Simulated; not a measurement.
# SnS2: geometry relaxation

The run: geometry relaxation of SnS2 (3 atoms in the cell). Method and program: DFT, r2SCAN, plane-wave PAW, default files, scalar-relativistic, no spin polarisation.

The structure derives from an entry of the Crystallography Open Database. It belongs to a series of runs on one base structure; here: functional r2SCAN, ions relaxed at fixed cell.

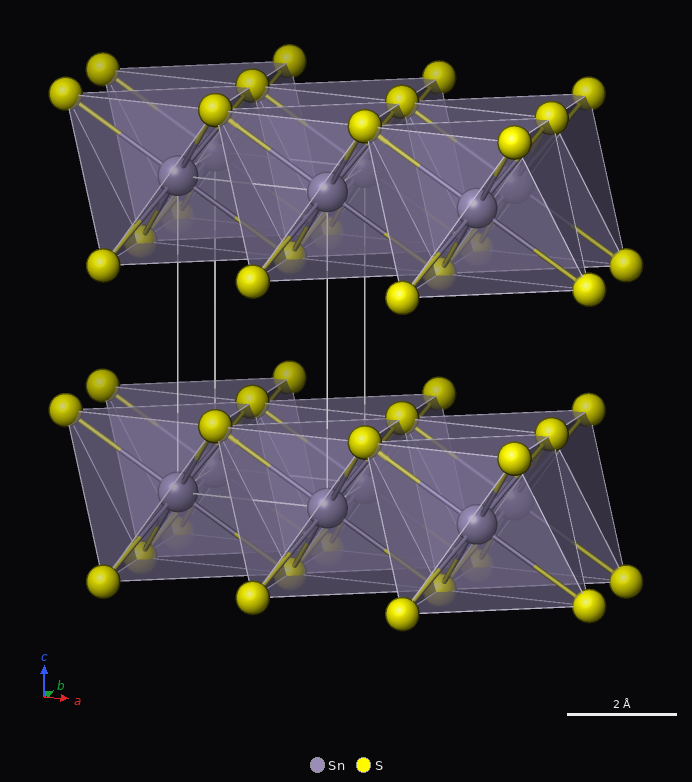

Fig. 1: The input geometry (polyhedral view of the cell of the calculation, repeated 2 × 1 × 1, seen slightly off an axis; polyhedra are completed across the faces of the cell).

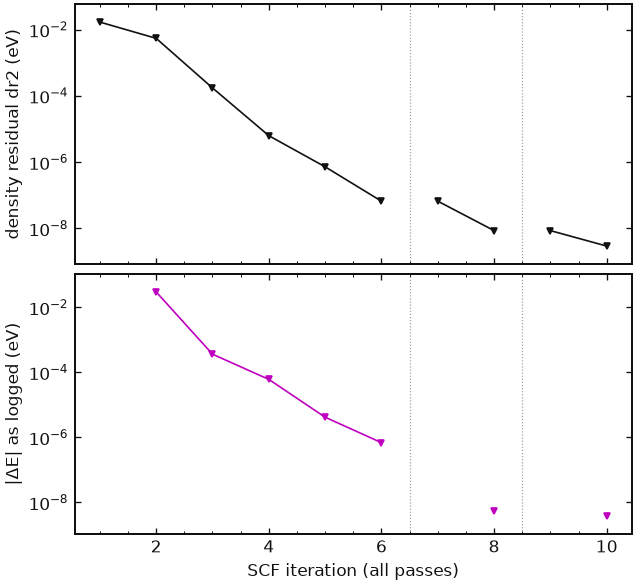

Fig. 2: Convergence of the self-consistent field: density residual dr2 and size of the energy change against the SCF iteration. Dotted lines part the SCF passes that the log prints in full.

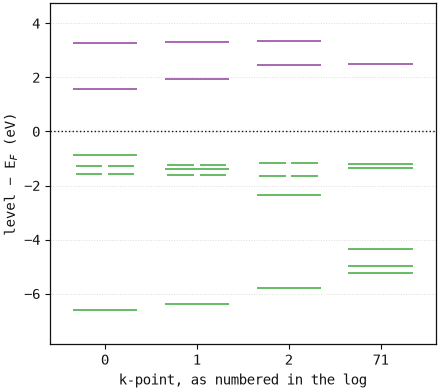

Fig. 3: Kohn–Sham levels near the Fermi level (dotted) at the few k-points that the log prints; levels within 0.02 eV of each other stand side by side. Among these points the highest filled and lowest empty levels are 2.44 eV apart; the gap on the full mesh, 1.75 eV, has an edge at a point that isn't printed.

The input that produced these results follows, with the program's output.

Input file:
```yaml
crystal:
  lattice:
    - [3.639, 0.0, 0.0]
    - [-1.8195, 3.1514664444, 0.0]
    - [0.0, 0.0, 5.868]
  atoms:
    - { symbol: Sn, position: [0.0, 0.0, 0.0] }
    - { symbol: S, position: [0.3333333333, 0.6666666667, 0.25] }
    - { symbol: S, position: [0.6666666667, 0.3333333333, 0.75] }
kpoints:
  mp_grid: { grid: [10, 10, 6] }
scf:
  occupations: { method: fermi_dirac, width: 0.01 }
hamiltonian:
  xc: r2scan
  pseudopotentials: { kind: paw }
output:
  forces: true
  stress: true
  populations: true
  efg:
    quadrupole_moments_barn: { Sn: -0.132, S: -0.0694 }
    contact_densities: true
relax:
  f_tol: 0.02
  max_steps: 60
```

Command:
```bash
dft run input.yaml --threads 1 --pin off --max-ram 3072MiB --backend cpu --events-out ev --progress --plain --runs-dir out
```

The program's output:
```
Warning: output.stress: scf.convergence.dr2_threshold = 1e-7 eV (the SCF's general default) is looser than the 3e-10 eV advised for a printed stress (1e-10 eV for each atom of the cell: 3). What an SCF threshold leaves in a stress goes as its square root, and in the free energy as the threshold itself, and one threshold admits the most on a small cell: of the crystals measured, under no hybrid functional and no lock of the moments, on runs that ended without the residual-converged pass, on stresses that held no estimate of that error, the worst erred by over 100 MPa in a component at 1e-7 eV an atom and by under 5 at 1e-10. Every solve of this run answers to scf.convergence.dr2_threshold, and the tensor of one is reported: a single SCF on the reported geometry and on this run's grids (its basis.xc_grid and basis.ecutrho_ratio typed), with scf.convergence.dr2_threshold at 3e-10 eV or tighter, prints it and tightens no other solve. Else set scf.convergence.dr2_threshold to 3e-10 eV or tighter. The threshold is an SCF's pass mark: one that does not reach it within its budget of iterations ends unconverged, or closes short of it on a stop that the run arms, and scf.convergence.dr2_threshold's page says what that costs each kind of run
Sn: output.efg is read without spin–orbit coupling, which moves field gradients at and beside such atoms by some per cent and up to a factor of two; PAW files take it under magnetization.noncollinear and magnetization.spin_orbit
Engine: dft, aarch64-unknown-linux-gnu
Pseudopotentials: kind: paw
Pseudopotential: Sn, paw, valence charge 14, recommended cutoff 500 eV (meta_gga), Sn.paw
Pseudopotential: S, paw, valence charge 6, recommended cutoff 500 eV (meta_gga), S.paw
Functional definition: r2SCAN
  parameter k0 = 0.174
  parameter k1 = 0.065
  parameter a1 = 4.9479
  exchange = r2scan_x(k0 = k0, k1 = k1, a1 = a1)
  correlation = r2scan_c
Crystal: 3 atoms, lattice volume = 67.295 Å³
Basis set: ecut = 500 eV, 1737 PW (Γ), exchange–correlation on 108×108×180 points (64 copies of the dense FFT grid, shifted against one another)
Bands: 17, of which v1, the nominal top of the filled ones, is band 13 counted from 1 (12 counted from 0)
Symmetry: 12 space group operations
Space group: P-3m1 (ITA 164), of the structure as read, at distance tolerance 4.1e-5 Å
k-points: 72 of 600
Non-local potential: Sn, projectors of the file, l = 0: 2, l = 1: 2, l = 2: 2, l = 3: 2
Non-local potential: S, projectors of the file, l = 0: 2, l = 1: 2, l = 2: 2
PAW form: soft (Blöchl's): semilocal exchange-correlation on the pseudo side does not see the compensation charge
PAW frozen core: Sn, regenerated for the run's functional (the file was generated under x = pbe(κ = 0.804, μ = 0.2195149727645171), c = pbe(β = 0.06672455060314922))
PAW frozen core: S, regenerated for the run's functional (the file was generated under x = pbe(κ = 0.804, μ = 0.2195149727645171), c = pbe(β = 0.06672455060314922))
PAW one-centre angular grid: Sn, 590 points (default); XC on 249 of its mesh's 2787 points in the sphere
PAW one-centre angular grid: S, 302 points (default); XC on 160 Gauss nodes
Initial density: superposition of atomic densities (neutral atoms: chi_scale 0, normalization atom), corrected by the library's trained network
Initial wavefunctions: pseudopotential atomic-orbital guess
Functional: x = r2scan, c = r2scan; τ floored in thin density (d = 2e-4 eV/Å³)
SCF iter   1: F=—  HF=-7851.688288 eV  |F-HF|=—  |Δ(HF+E_count)|=         —  Δρ=6.30e-3  dr2=1.69e-2  dr2_τ=1.79e-2  ethr=1.77e-3  ⟨swp⟩=6.8  Hψ=7477  notcnv=0
preconditioner: auto → Resta (q_TF=auto, 2.328 Å⁻¹)  ε∞=2.9  [insulator: Δε(μ)=1.741 eV  Ē_g=16.967 eV  σ=0.010 eV  W_gap=1.00  n_scr=22 (ndim 8)  ℏωp=23.1 eV  f_vac=0.022  D(μ)=0.00/eV (n_scr^D=0)  ε∞_Penn≈2.9]
SCF iter   2: F=—  HF=-7851.718334 eV  |F-HF|=—  |Δ(HF+E_count)|=   3.00e-2  Δρ=3.50e-3  dr2=5.46e-3  dr2_τ=6.61e-5  ethr=6.49e-5  ⟨swp⟩=2.5  Hψ=2778  notcnv=0
SCF iter   3: F=—  HF=-7851.717969 eV  |F-HF|=—  |Δ(HF+E_count)|=   3.64e-4  Δρ=5.29e-4  dr2=1.74e-4  dr2_τ=1.55e-5  ethr=2.10e-5  ⟨swp⟩=2.8  Hψ=2047  notcnv=0
SCF iter   4: F=—  HF=-7851.717908 eV  |F-HF|=—  |Δ(HF+E_count)|=   6.11e-5  Δρ=1.21e-4  dr2=6.31e-6  dr2_τ=9.31e-7  ethr=6.71e-7  ⟨swp⟩=2.0  Hψ=2448  notcnv=0
iter 5 did not close the SCF: its close was put off for the readings that it lacked (scf_convergence_deferred on its scf_iter line)
SCF iter   5: F=-7851.717913 eV  HF=-7851.717912 eV  |F-HF|=4.59e-7  |Δ(HF+E_count)|=   4.19e-6  Δρ=3.86e-5  dr2=7.24e-7  dr2_τ=2.02e-8  ethr=2.43e-8  ⟨swp⟩=2.3  Hψ=1789  notcnv=0
SCF iter   6: F=-7851.717913 eV  HF=-7851.717913 eV  |F-HF|=2.90e-8  |Δ(HF+E_count)|=   6.90e-7  Δρ=7.66e-6  dr2=6.65e-8  dr2_τ=2.48e-9  ethr=2.78e-9  ⟨swp⟩=2.2  Hψ=4247  notcnv=0
SCF 1 converged in 6 iterations: F = -7851.717913 eV  dr2 = 6.65e-8
  greatest PAW one-centre occupation: 0.993 electrons in one spin orbital (limit 2), on the Sn atom at site 0 (counted from 0), in its partial waves of l = 2
relax step   1: F+E_penalty+E_count = -7851.71791316 eV  Δ(F+E_penalty+E_count) = +0.000e0 eV  max|allowed force component| = 1.881e-2 eV/Å  Δτ_max = 0.0000 Å  (6 SCF iters, dr2 threshold 1.00e-5 eV, accepted)
Initial density: handed on by an earlier stage of this run
Initial wavefunctions: those handed on with the density
iter 1 solved again at ethr=2.56e-10 eV; its pass at ethr=3.10e-3 eV (dr2=6.65e-8 eV) is discarded
SCF iter   1: F=—  HF=-7851.717913 eV  |F-HF|=—  |Δ(HF+E_count)|=         —  Δρ=7.67e-6  dr2=6.67e-8  dr2_τ=2.48e-9  ethr=2.56e-10  ⟨swp⟩=1.0  Hψ=4218  notcnv=0
preconditioner: auto → Resta (q_TF=auto, 2.328 Å⁻¹)  ε∞=2.8  [insulator: Δε(μ)=1.750 eV  Ē_g=16.993 eV  σ=0.010 eV  W_gap=1.00  n_scr=22 (ndim 8)  ℏωp=23.1 eV  f_vac=0.022  D(μ)=0.00/eV (n_scr^D=0)  ε∞_Penn≈2.8]
SCF iter   2: F=-7851.717913 eV  HF=-7851.717913 eV  |F-HF|=4.98e-9  |Δ(HF+E_count)|=   5.50e-9  Δρ=3.59e-6  dr2=8.60e-9  dr2_τ=2.45e-10  ethr=2.56e-10  ⟨swp⟩=4.4  Hψ=3973  notcnv=0
SCF 2 converged in 2 iterations: F = -7851.717913 eV  dr2 = 8.60e-9
relax step   2: F+E_penalty+E_count = -7851.71791318 eV  Δ(F+E_penalty+E_count) = -2.785e-8 eV  max|allowed force component| = 1.879e-2 eV/Å  Δτ_max = 0.0000 Å  (2 SCF iters, accepted)
NSCF: frozen V_eff on 72 k-points
the band table was solved once a step of the walk had ended and its energy, with any forces and stress, was formed, with the checks that follow a solve (7035 applications of the Hamiltonian). They found nothing against the state; the energy, forces and stress were not computed again (output.eigenvalues in the input reference)
iter 1 solved again at ethr=3.30e-11 eV; its pass at ethr=3.10e-3 eV (dr2=8.58e-9 eV) is discarded
SCF iter   1: F=—  HF=-7851.717913 eV  |F-HF|=—  |Δ(HF+E_count)|=         —  Δρ=3.59e-6  dr2=8.60e-9  dr2_τ=2.45e-10  ethr=3.30e-11  ⟨swp⟩=1.0  Hψ=6690  notcnv=0
SCF iter   2: F=-7851.717913 eV  HF=-7851.717913 eV  |F-HF|=2.42e-9  |Δ(HF+E_count)|=   3.85e-9  Δρ=2.21e-6  dr2=2.94e-9  dr2_τ=4.29e-11  ethr=3.30e-11  ⟨swp⟩=3.1  Hψ=3215  notcnv=0
SCF 3 converged in 2 iterations: F = -7851.717913 eV  dr2 = 2.94e-9
NSCF: frozen V_eff on 72 k-points
the band table was solved once a step of the walk had ended and its energy, with any forces and stress, was formed, with the checks that follow a solve (6698 applications of the Hamiltonian). They found nothing against the state; the energy, forces and stress were not computed again (output.eigenvalues in the input reference)
SCF converged after 2 iterations
Free energy (F): -7851.717913 eV
Harris-Foulkes:  -7851.717913 eV  (|F-HF|=2.42e-9)
Internal energy: -7851.717913 eV  (E = F + TS)
E sigma→0 (E₀):  -7851.717913 eV
Fermi energy:    7.282231 eV
--- Per-component energies (eV) ---
  E_band       = -132.513200
  E_kinetic    = 400.708588
  E_local      = -1577.199682  (includes V_loc(G=0)·N_el)
  E_nonlocal   = 26.267200
  E_hartree    = 839.174864
  E_xc         = -556.015550
  E_vxc        = -290.648803  (∫ρ·V_xc dr)
  E_paw        = -5385.511217  (= ΣΔE_a)
  E_vpaw       = -385.090227  (= ΣTr[D̂ρ^β])
  E_aug_tail   = 0.000002  (compensation charges beyond the density's cutoff)
  E_vtau       = 15.099183  (kinetic-family band-sum trace: ∫τ·v_τ [+ j·A + Jᵃ·Aᵃ] dr)
  E_ewald      = -1599.657904
  E_core_change = 0.515786  (= ΣΔE_core)
  E_smearing   = -0.000000  (= −TS)
  E_closure    = 0.000000  (closes the sum)
  Σ components = -7851.717913   (vs F -7851.717913, Δ=0.00e0)
--- Forces (eV/Å), atoms counted from 1 ---
  atom   1  Sn     0.00000000    -0.00000000     0.00000000
  atom   2  S      0.00000000     0.00000000    -0.01881284
  atom   3  S     -0.00000000    -0.00000000     0.01881284
  max |Σ_I F_I| component: 3.70e-17 eV/Å
--- Stress (GPa, compression-positive) ---
        2.261757       0.000000       0.000000
        0.000000       2.261757      -0.000000
        0.000000      -0.000000       1.706845
  P = ⅓ Tr σ = 2.0768 GPa (20.768 kbar)
--- PAW observables at the nuclei: V_zz in 10²¹ V/m², potentials from the cell's mean, atoms counted from 1 ---
  atom   1  Sn V_zz =    +0.886140   η = 0.0000   by run symmetry: allowed   C_q = -2.8283 MHz
            electrostatic potential = -8169.940506 V   contact ρ = 1235512.506090 e/Å³
  atom   2  S  V_zz =    -4.567644   η = 0.0000   by run symmetry: allowed   C_q = +7.6649 MHz
            electrostatic potential = -1633.886529 V   contact ρ = 19741.571624 e/Å³
  atom   3  S  V_zz =    -4.567644   η = 0.0000   by run symmetry: allowed   C_q = +7.6649 MHz
            electrostatic potential = -1633.886529 V   contact ρ = 19741.571624 e/Å³
--- Band table (eV; the first three rows and the last of 72) ---
  k-point 0: bands = ["-15.2742", "-15.2742", "-15.2181", "-15.1926", "-15.1926", "-8.0484", "-5.9109", "0.6667", "5.7120", "5.7120", "6.0016", "6.0016", "6.4064", "8.8473", "10.5594", "12.2856", "12.2856"]
  k-point 1: bands = ["-15.2742", "-15.2742", "-15.2181", "-15.1926", "-15.1926", "-8.0082", "-6.0046", "0.9037", "5.6823", "5.6823", "5.8748", "6.0437", "6.0437", "9.2176", "10.5851", "12.2134", "12.2134"]
  k-point 2: bands = ["-15.2742", "-15.2742", "-15.2180", "-15.1926", "-15.1926", "-7.9177", "-6.1962", "1.4731", "4.9208", "5.6379", "5.6379", "6.1134", "6.1134", "9.7510", "10.6356", "12.0764", "12.0764"]
  k-point 71: bands = ["-15.3181", "-15.2873", "-15.2015", "-15.1869", "-15.1617", "-5.6192", "-5.3419", "-0.7854", "2.0355", "2.3053", "2.9150", "5.9398", "6.0595", "9.7775", "12.1918", "12.4568", "14.0067"]
--- Relaxed structure (2 steps of the walk, 2 accepted, 0 SCFs on fresh bases) ---
  F+E_penalty+E_count = -7851.71791318 eV   max|allowed force component| = 1.879e-2 eV/Å
  atoms:
    - { symbol: Sn, position: [0.0, 0.0, 0.0] }
    - { symbol: S, position: [0.33333333333333337, 0.6666666666666667, 0.25] }
    - { symbol: S, position: [0.6666666666666666, 0.33333333333333337, 0.7499999999999999] }
--- Löwdin populations: 3 sites ---
  site symbol       q [e]
     0     Sn     13.1257
     1      S      6.3575
     2      S      6.3575
  spilling = 0.006129 (of n_electrons = 26.000000)
```

File populations.tsv:
```
# site	symbol	l	j	q
# orbitals = lowdin
# n_electrons = 26.000000
# spilling = 0.006129
0	Sn	0_5S	-	1.172003
0	Sn	1_5P	-	1.956111
0	Sn	2_4D	-	9.997619
1	S	0_3S	-	1.776208
1	S	1_3P	-	4.581249
2	S	0_3S	-	1.776208
2	S	1_3P	-	4.581249
```

Trajectory as extended XYZ (Å, eV, eV/Å), 2 frames, from step=1 to step=2:
```
3
Lattice="3.6390 0.0000 0.0000 -1.8195 3.1515 0.0000 0.0000 0.0000 5.8680" Properties=species:S:1:pos:R:3:forces:R:3 step=1 energy=-7851.71791
Sn    0.0000    0.0000    0.0000    0.0000   0.0000   0.0000
S     0.0000    2.1010    1.4670    0.0000   0.0000  -0.0188
S     1.8195    1.0505    4.4010    0.0000   0.0000   0.0188
3
Lattice="3.6390 0.0000 0.0000 -1.8195 3.1515 0.0000 0.0000 0.0000 5.8680" Properties=species:S:1:pos:R:3:forces:R:3 step=2 energy=-7851.71791
Sn    0.0000    0.0000    0.0000    0.0000   0.0000   0.0000
S     0.0000    2.1010    1.4670    0.0000   0.0000  -0.0188
S     1.8195    1.0505    4.4010    0.0000   0.0000   0.0188
```

Results in brief:

```tsv
quantity	value
outcome	converged
space group (tolerance 0.01 Å)	P-3m1 (164)
electrons treated	26
free energy	−7851.7179 eV
Fermi energy	7.282 eV
gap on the k-point mesh	1.75 eV
pressure	2.08 GPa
final volume	67.30 Å³
field gradient V_zz (10²¹ V/m²)	Sn 0.89, S −4.57, S −4.57
largest force (length of the vector) at the end	0.019 eV/Å
final cell	a = 3.639 Å, b = 3.639 Å, c = 5.868 Å, α = 90.00°, β = 90.00°, γ = 120.00°
hardware	1 thread of Arm Neoverse V2, 24 GiB of memory available, shared host
wall time	26 s
peak memory	0.59 GiB
```

The program warns: the field gradients leave out spin–orbit coupling; the SCF threshold is looser than advised for the printed stress.
